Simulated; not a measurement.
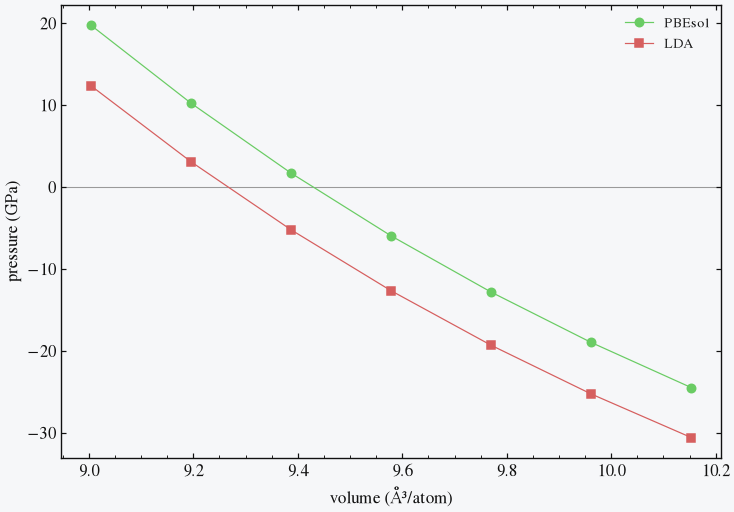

The figure shows the pressure against volume, with one curve for each functional, for WN₂ (space group P-6m2).

Calculation: all-electron LAPW DFT, no spin polarisation; energies at scaled volumes of the given cell, shape and fractions fixed, counted from the fit's minimum, third-order Birch-Murnaghan fit. All runs: no spin polarisation.

- k mesh: 10×10×7
- occupations: Fermi–Dirac
- smearing width: 0.05 eV
- potentials: all electron LAPW, scalar relativistic

Question: Order the curves by fitted equilibrium volume, smallest first.

Answer: LDA 9.263, PBEsol 9.427 Å³/atom.

Question: Order the curves by fitted bulk modulus, smallest first.

Answer: PBEsol 388.8, LDA 408.2 GPa.

Question: For PBEsol: what does the pressure do across the range?

Answer: It falls from 19.74 GPa at volume 9.00 Å³/atom to −24.51 GPa at 10.15 Å³/atom, and changes sign near 9.43 Å³/atom.

Question: For LDA: how does the pressure vary with volume?

Answer: It falls from 12.35 GPa at volume 9.00 Å³/atom to −30.61 GPa at 10.15 Å³/atom, and changes sign near 9.27 Å³/atom.

Limits of the calculation: the atomic fractions, and in a volume scan the shape, are frozen while scaling, which makes layered, chain and framework solids too stiff.

Wall time of the runs with 3 atoms in the input: LDA equation of state, 4.1 min; PBEsol equation of state, 4.2 min. They ran on 2 threads of AMD EPYC 7R43 (Zen 3). Each time covers all that its run computed. The hosts were shared, and the program was a development build.
